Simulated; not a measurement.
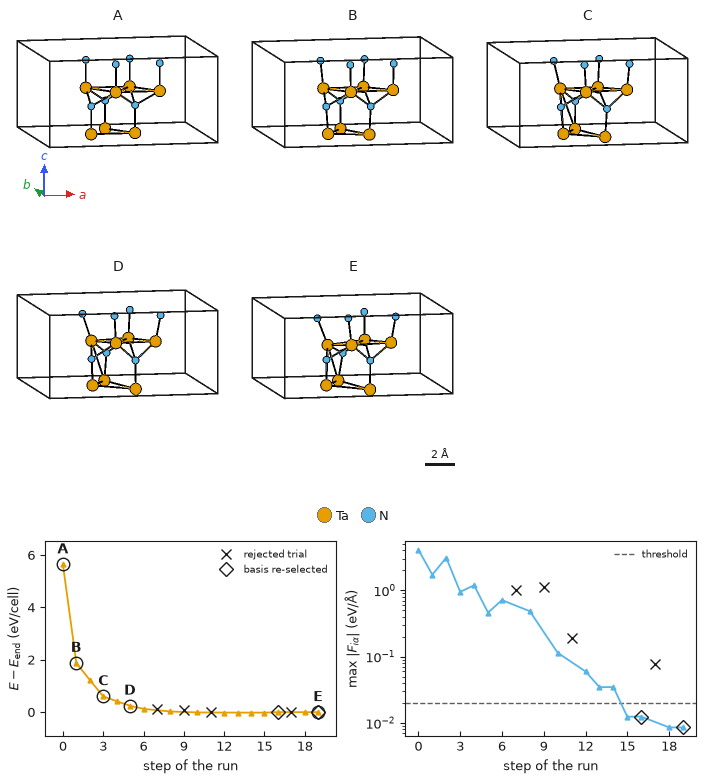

Frames of a relaxation of a wire of composition TaN, marked on the history of the run. A ball-and-stick model of the cell of the calculation, with the vacuum cut short, seen slightly off an axis.

Case: wire along [0 0 1], 14 atoms a period.

All numbers below come from DFT PBE, scalar-relativistic, plane waves, PAW.

Input
```yaml
crystal:
  lattice:
    - [13.7, 0.0, 0.0]
    - [0.0, 12.9, 0.0]
    - [0.0, 0.0, 6.1049970274]
  atoms:
    - { symbol: Ta, position: [0.3274511378, 0.4294672088, 0.0305473929], spin: 0.9 }
    - { symbol: Ta, position: [0.5575162874, 0.4294672088, 0.0305473929], spin: 0.9 }
    - { symbol: Ta, position: [0.4424837126, 0.6410655823, 0.0305473929], spin: 0.9 }
    - { symbol: Ta, position: [0.4424837126, 0.3589344177, 0.5305473929], spin: 0.9 }
    - { symbol: Ta, position: [0.3274511378, 0.5705327912, 0.5305473929], spin: 0.9 }
    - { symbol: Ta, position: [0.6725488622, 0.3589344177, 0.5305473929], spin: 0.9 }
    - { symbol: Ta, position: [0.5575162874, 0.5705327912, 0.5305473929], spin: 0.9 }
    - { symbol: "N", position: [0.3274511378, 0.4294672088, 0.3544526071], spin: 0.3 }
    - { symbol: "N", position: [0.5575162874, 0.4294672088, 0.3544526071], spin: 0.3 }
    - { symbol: "N", position: [0.4424837126, 0.6410655823, 0.3544526071], spin: 0.3 }
    - { symbol: "N", position: [0.4424837126, 0.3589344177, 0.8544526071], spin: 0.3 }
    - { symbol: "N", position: [0.3274511378, 0.5705327912, 0.8544526071], spin: 0.3 }
    - { symbol: "N", position: [0.6725488622, 0.3589344177, 0.8544526071], spin: 0.3 }
    - { symbol: "N", position: [0.5575162874, 0.5705327912, 0.8544526071], spin: 0.3 }
basis:
  ecutwfc: 420
kpoints:
  mp_grid: { grid: [1, 1, 9] }
hamiltonian:
  xc: pbe
scf:
  occupations: { method: gaussian, width: 0.05 }
  lower_state_search: "off"
output:
  forces: true
  stress: true
  eigenvalues: true
  populations: true
  write_density: true
  write_potential: true
  elf: true
  volumetric_format: npy
magnetization:
  spin_polarized: true
relax:
  adjacent_minimum: "off"
  f_tol: 0.02
  max_steps: 45
  cell: { fix: [a, b, alpha, beta, gamma], stress_tol: 0.03 }
```

Launched with:
```bash
dft run input.yaml --threads 4 --pin off --max-ram 11264MiB --backend cpu --events-out ev --progress --plain --runs-dir out
```

### Describe the path.

The atom that moves furthest relative to the centre of the atoms is Ta5 (0.54 Å). By element the largest moves are Ta 0.54 Å, N 0.31 Å. Along the periodic axis the drawn cell goes c 6.105 → 5.669 Å (−7.1 %). Among the contacts that change: Ta2–Ta6 3.554 → 2.750 Å, Ta2–Ta4 3.554 → 2.926 Å, Ta1–Ta5 3.554 → 3.008 Å, Ta1–Ta3 3.152 → 2.661 Å. Among the angles between lasting bonds that change: N8–Ta5–N10 96.4° → 126.0°, Ta2–N14–Ta7 120.6° → 91.7°, Ta1–N8–Ta5 120.6° → 96.2°. The energy falls by 5.640 eV per cell of the calculation in 13 accepted moves (19 points after the start). Largest force component: 4.1 eV/Å at the start, 0.0086 eV/Å at the end. The line search rejected the trial steps at points 7, 9, 11, 17 of the run, counted from 0. At 2 points the geometry stayed and the basis and grid were re-selected for the new cell (energy shift of 17.8 meV per cell of the calculation at most each time). The program noted that the starting moments weren't kept. The run may lie on a higher electronic state than the lowest, so the end point isn't shown to be the ground-state structure. The run took 43 min on 4 threads of Intel(R) Xeon(R) Processor @ 2.50GHz (Skylake/Cascade Lake), with other jobs on the host, peak memory 2.4 GiB. Energy changes below include the shifts from bases selected anew. From step 0 to 1: Ta atoms move most (0.19 Å), energy −3.761 eV per cell of the calculation. From step 1 to 3: Ta and N atoms move most (0.18 Å), energy −1.275 eV per cell of the calculation. From step 3 to 5: N12 moves most (0.11 Å), energy −0.360 eV per cell of the calculation. From step 5 to 19: Ta5 moves most (0.20 Å), energy −0.244 eV per cell of the calculation.

Limits of the set-up: the k-point mesh may be coarse for a cell with partly filled bands.
